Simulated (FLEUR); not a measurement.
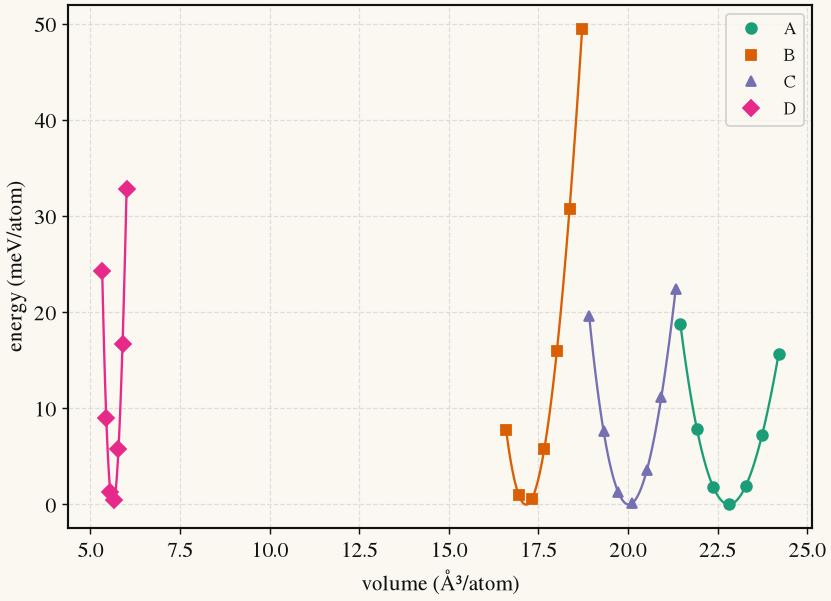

The picture above shows the energy against volume, with one curve for each compound, for C, Ge, Si and TiAs (all in space group P6_3/mmc (No. 194)). The labels are replaced by letters.

Method: all-electron LAPW DFT, no spin polarisation; energies at scaled volumes of the given cell, shape and fractions fixed, counted from the fit's minimum, third-order Birch-Murnaghan fit (FLEUR MaX-R8.1 (later development tree)). Level: PBEsol.

- occupations: Fermi–Dirac
- smearing width: 0.05 eV
- potentials: all electron

**Which letter stands for which compound?**

A: Ge; B: TiAs; C: Si; D: C.

Limits of the calculation: the atomic fractions, and in a volume scan the shape, are frozen while scaling, which makes layered, chain and framework solids too stiff.
